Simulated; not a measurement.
# A series of single points on AlNi$_{3}$

System: AlNi$_{3}$ (I4mm, 4 atoms in the cell).
Method: DFT PBEsol, scalar-relativistic, plane waves, PAW, no spin polarisation.

The 7 runs differ only in the geometry, by a shift of atoms along one path in a fixed cell. The shift s is measured from run 4: Ni3 moves along the Cartesian direction (0.00, 0.00, 1.00). The structure derives from a Materials Project entry.

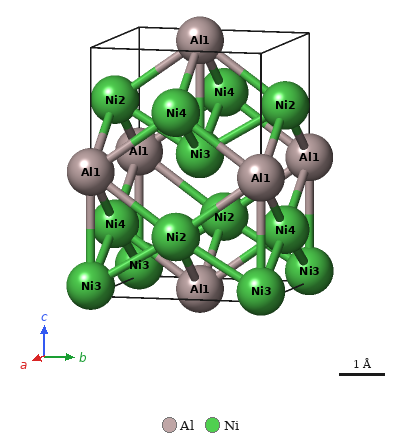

Figure 1. The structure of run 4 (ball-and-stick view of the cell 2 times as large as that of the calculation, set on its symmetry axes, seen slightly off an axis; atoms are numbered from 1 in the order of the input).

### Input of run 4
```yaml
crystal:
  lattice:
    - [0.0, 2.7984078565, 2.7984078565]
    - [2.7984078565, 0.0, 2.7984078565]
    - [2.7984078565, 2.7984078565, 0.0]
  atoms:
    - { symbol: Al, position: [0.5, 0.5, 0.5] }
    - { symbol: Ni, position: [0.25, 0.25, 0.25] }
    - { symbol: Ni, position: [-0.0428815263, -0.0428815263, 0.0428815263] }
    - { symbol: Ni, position: [0.75, 0.75, 0.75] }
basis:
  ecutwfc: 420
kpoints:
  mp_grid: { grid: [14, 14, 14] }
hamiltonian:
  xc: pbesol
scf:
  occupations: { method: gaussian, width: 0.15 }
output:
  forces: true
  stress: true
  eigenvalues: true
```

Command:
```bash
dft run input.yaml --threads 1 --pin off --max-ram 2560MiB --backend cpu --events-out ev --progress --plain --runs-dir out
```

Run 5 differs from it as follows:
```diff
-    - { symbol: Ni, position: [-0.0428815263, -0.0428815263, 0.0428815263] }
+    - { symbol: Ni, position: [-0.0321611447, -0.0321611447, 0.0321611447] }
```

### Results, with one run withheld

| run | shift s of Ni3 (Å) | free energy per atom, from the lowest run given (meV) | pressure (GPa) | force along the path (eV/Å) |
| --- | --- | --- | --- | --- |
| 1 | −0.2400 | 266.02 | 14.31 | 4.908 |
| 2 | −0.1800 | 197.43 | 10.98 | 4.238 |
| 3 | −0.0600 | 90.11 | 5.62 | 2.926 |
| 4 | 0.0000 | 50.95 | 3.61 | 2.299 |
| 5 | 0.0600 | ? | ? | ? |
| 6 | 0.3600 | 0.00 | 0.94 | −1.113 |
| 7 | 0.6000 | 138.84 | 8.08 | −3.575 |

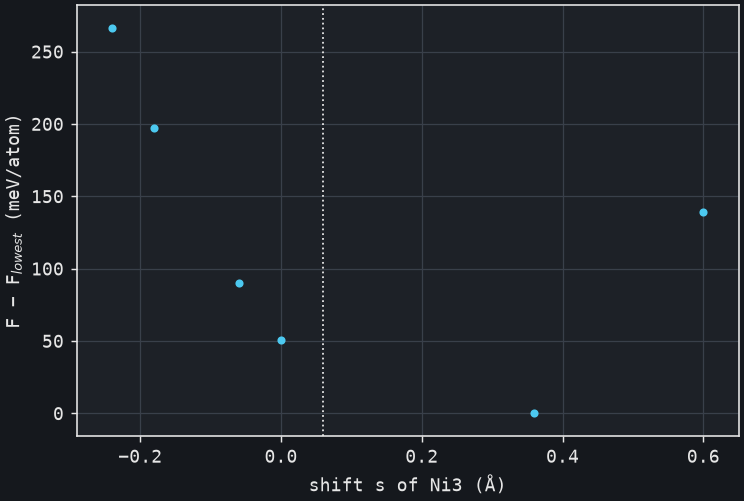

Figure 2. Free energy per atom of the runs given; the dotted line marks run 5.

Estimate the energy of run 5 from the others.

A cubic polynomial in the coordinate, fitted to the 6 runs given, misses them by at most 0.44 meV per atom. With x = s − 0.0800, it reads F = 11.613 − 385.63 x + 1251.9 x² − 76.731 x³ (meV per atom). At run 5 it gives 19.83 meV per atom, and the run itself gives 21.03. The slope of the fit gives a force −dF/ds of 1.743 eV/Å along the path (summed over the atoms that move), and the printed forces give 1.694 eV/Å. The fit has its minimum at s = 0.2363 Å. So low a polynomial doesn't follow these energies more closely.

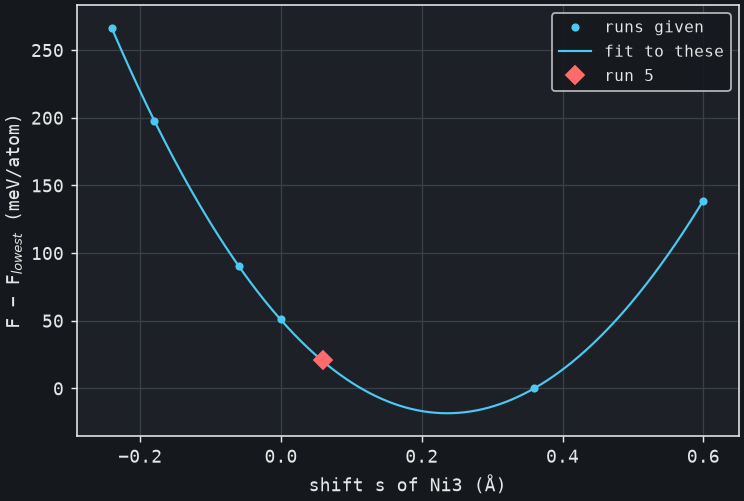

Figure 3. The fit and the withheld run.

### Output, shortened to warnings, some set-up lines, iterations and results (run 5)
```
Basis set: ecut = 420 eV, 869 PW (Γ), exchange–correlation on 54×54×54 points (8 copies of the dense FFT grid, shifted against one another)
Symmetry: 8 space group operations
k-points: 244 of 2744 (time reversal used)
Initial density: superposition of atomic densities (neutral atoms: chi_scale 0, normalization atom), corrected by the library's trained network
[...]
SCF iter   1: F=—  HF=-17940.893717 eV  |F-HF|=—  |Δ(HF+E_count)|=         —  Δρ=2.81e-2  dr2=2.20e-1  ethr=1.77e-3  ⟨swp⟩=5.2  Hψ=28474  notcnv=0
SCF iter   2: F=—  HF=-17940.868077 eV  |F-HF|=—  |Δ(HF+E_count)|=   2.56e-2  Δρ=7.81e-3  dr2=2.23e-2  ethr=3.86e-4  ⟨swp⟩=2.0  Hψ=11617  notcnv=0  defer=247
SCF iter   3: F=—  HF=-17940.865743 eV  |F-HF|=—  |Δ(HF+E_count)|=   2.33e-3  Δρ=2.04e-3  dr2=2.00e-3  ethr=3.90e-5  ⟨swp⟩=1.1  Hψ=8279  notcnv=0  defer=248
SCF iter   4: F=—  HF=-17940.865458 eV  |F-HF|=—  |Δ(HF+E_count)|=   2.85e-4  Δρ=4.04e-4  dr2=3.75e-5  ethr=3.50e-6  ⟨swp⟩=2.3  Hψ=13271  notcnv=0  defer=249
SCF iter   5: F=—  HF=-17940.865480 eV  |F-HF|=—  |Δ(HF+E_count)|=   2.17e-5  Δρ=1.77e-4  dr2=7.04e-6  ethr=6.57e-8  ⟨swp⟩=2.0  Hψ=13019  notcnv=0  defer=249
SCF iter   6: F=—  HF=-17940.865478 eV  |F-HF|=—  |Δ(HF+E_count)|=   1.40e-6  Δρ=5.78e-5  dr2=1.55e-6  ethr=1.23e-8  ⟨swp⟩=2.1  Hψ=12130  notcnv=0  defer=249
SCF iter   7: F=-17940.865478 eV  HF=-17940.865478 eV  |F-HF|=7.48e-8  |Δ(HF+E_count)|=   1.36e-7  Δρ=1.41e-5  dr2=9.09e-8  ethr=1.75e-10  ⟨swp⟩=7.0  Hψ=36725  notcnv=0
SCF 1 converged in 7 iterations: F = -17940.865478 eV  dr2 = 9.09e-8
SCF converged after 7 iterations
Free energy (F): -17940.865478 eV
Harris-Foulkes:  -17940.865478 eV  (|F-HF|=7.48e-8)
Internal energy: -17940.832121 eV  (E = F + TS)
E sigma→0 (E₀):  -17940.848800 eV
Entropy (-TS):   -0.033357 eV (-8.339 meV/atom)
Fermi energy:    16.389029 eV
--- Per-component energies (eV) ---
  E_band       = -902.360817
  E_kinetic    = 881.847706
  E_local      = -11871.011316  (includes V_loc(G=0)·N_el)
  E_nonlocal   = 1925.515474
  E_hartree    = 5053.785416
  E_xc         = -295.806827
  E_vxc        = -361.026562  (∫ρ·V_xc dr)
  E_paw        = -5245.687041  (= ΣΔE_a)
  E_vpaw       = -1585.270793  (= ΣTr[D̂ρ^β])
  E_aug_tail   = 0.001476  (compensation charges beyond the density's cutoff)
  E_ewald      = -8390.088015
  E_core_change = 0.611006  (= ΣΔE_core)
  E_smearing   = -0.033357  (= −TS)
  E_closure    = 0.000000  (closes the sum)
  Σ components = -17940.865478   (vs F -17940.865478, Δ=0.00e0)
--- Forces (eV/Å), atoms counted from 1 ---
  atom   1  Al     0.00000000     0.00000000    -0.30182872
  atom   2  Ni     0.00000000    -0.00000000    -0.69627817
  atom   3  Ni     0.00000000     0.00000000     1.69448625
  atom   4  Ni     0.00000000    -0.00000000    -0.69627817
  max |Σ_I F_I| component: 1.01e-4 eV/Å
--- Stress (GPa, compression-positive) ---
        2.351137       0.000000      -0.000000
        0.000000       2.351137      -0.000000
       -0.000000      -0.000000       1.457604
  P = ⅓ Tr σ = 2.0533 GPa (20.533 kbar)
```

Notes: The run has no spin polarisation, so a magnetic state may lie lower.

Time and hardware: 7 timed runs behind this (PBEsol single point; inputs of 4 atoms) took 15 to 16 s of wall time each (median 15 s), on one thread of Intel Xeon 6975P-C (Granite Rapids). The hosts were shared with other jobs. The program was a development build.
